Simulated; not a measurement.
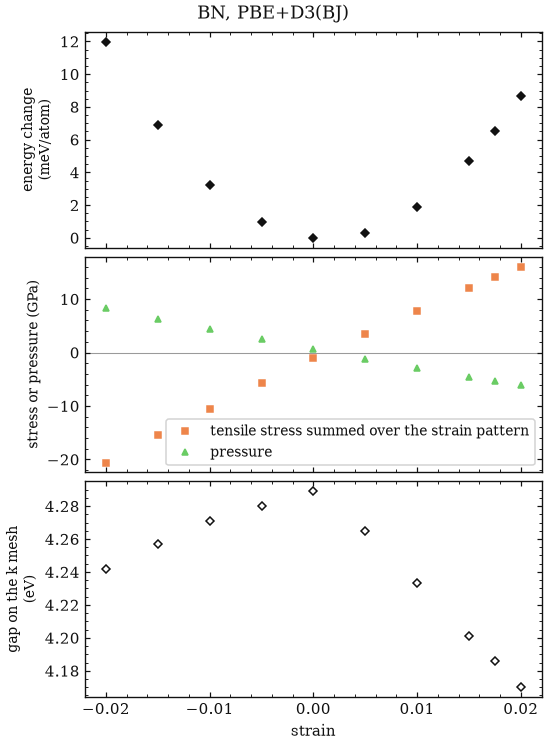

Calculation: homogeneous strain of a crystal along one Voigt pattern with engineering shear, fractional coordinates fixed, by plane-wave density functional theory with PAW datasets, free energies less that of the undisturbed cell, pressure positive in compression; scalar-relativistic. Level: PBE with D3(BJ), no spin polarisation.

- wave cutoff: 420 eV
- k mesh: 12×12×4
- occupations: Gaussian
- smearing width: 0.05 eV
- k shift: (0, 0, 0) (mesh steps)
- start: as given
- strain pattern: (1, 0, 0, 0, 0, 0) (xx yy zz yz xz xy with engineering shear)

The given structure:
```yaml
crystal:
  lattice:
    - [2.50399, 0.00000, 0.00000]
    - [-1.25200, 2.16852, 0.00000]
    - [0.00000, 0.00000, 6.66120]
  atoms:
    - { symbol: B, position: [0.33333, 0.66667, 0.25000] }
    - { symbol: B, position: [0.66667, 0.33333, 0.75000] }
    - { symbol: N, position: [0.33333, 0.66667, 0.75000] }
    - { symbol: N, position: [0.66667, 0.33333, 0.25000] }
```

Figure. Energy change, tensile stress summed over the strain pattern, pressure and gap on the k mesh against strain for BN, space group P6_3/mmc (No. 194).

The energy rises on both sides of the starting structure, which is therefore the lowest of these points. The energy change is 11.97 meV/atom at strain −0.0200 and 8.66 meV/atom at 0.0200; the lowest computed point is at strain 0.0000 (0.00 meV/atom). The tensile stress summed over the strain pattern rises from −20.6 GPa at strain −0.0200 to 16.1 GPa at 0.0200, and changes sign near 0.0012. The pressure falls from 8.3 GPa at strain −0.0200 to −6.1 GPa at 0.0200, and changes sign near 0.0018. The gap on the k mesh stays open and runs from 4.242 eV at strain −0.0200 to 4.170 eV at 0.0200, with its largest value, 4.289 eV, at 0.0000.

Note: reference crystal is not relaxed.

Timing: 10 of the runs behind this (PBE+D3(BJ) single point; inputs of 4 atoms) took 2.4 to 8.6 s of wall time each (median 5.2 s), on one thread of Intel Xeon at 2.7 GHz. Launch command: `dft run input.yaml --threads 1 --pin off --max-ram 2560MiB --backend cpu --events-out ev --progress --plain --runs-dir out`. The hosts were shared, so the times are rough. The program was a development build.
